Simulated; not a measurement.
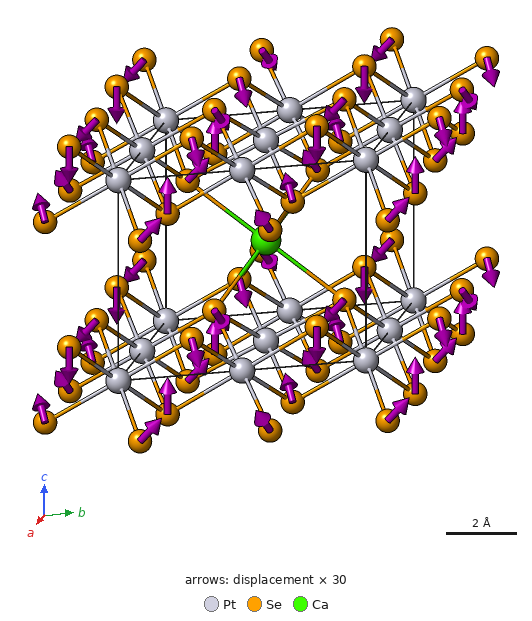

This is a relaxation of a crystal of CaPt4Se8 (set up in P-3m1). The starting structure is drawn; purple arrows show the displacements (the part carried along by the change of the cell is left out), 30 times their true length.

A ball-and-stick model of the cell of the calculation, seen slightly off an axis.

Case: 1 Ca put on empty site 1 of 4 host cells, relaxed.

Method: DFT PBE+D3(BJ), scalar-relativistic, plane waves, PAW. Set-up: plane-wave cutoff 420 eV; k-point mesh 6 × 6 × 6; occupations gaussian; smearing width 0.1 eV; no spin polarisation; cell and atoms relaxed; force threshold 0.025 eV/Å; at most 70 steps.

**Describe the change and its energy.**

The largest moves relative to the cell, 0.037 Å, are those of Se atoms. Ca and Pt stay in place. The volume changes by +1.4 %, with a = b 7.561 → 7.532 Å (−0.4 %), c 5.931 → 6.063 Å (+2.2 %). Near-neighbour distances that change, for instance: Ca–Pt 2.965 → 3.031 Å, Pt–Se 2.639 → 2.615 Å, Ca–Se 2.833 → 2.845 Å, Pt–Se 2.585 → 2.575 Å. The space group stays P-3m1 (No. 164). The energy falls by 0.9 meV per atom in 3 accepted moves (4 points after the start). The largest force component goes from 0.056 to 0.015 eV/Å. Pressure: −0.11 GPa at the start and 0.01 GPa at the end. The SCF was repeated once at an unchanged geometry on a basis and grid sized afresh for the cell, which shifted the energy by less than 0.05 meV per atom at most. Cost: 2.1 min on 2 threads of Intel(R) Xeon(R) Platinum 8488C (Sapphire Rapids), on a shared host, peak memory 1.4 GiB.
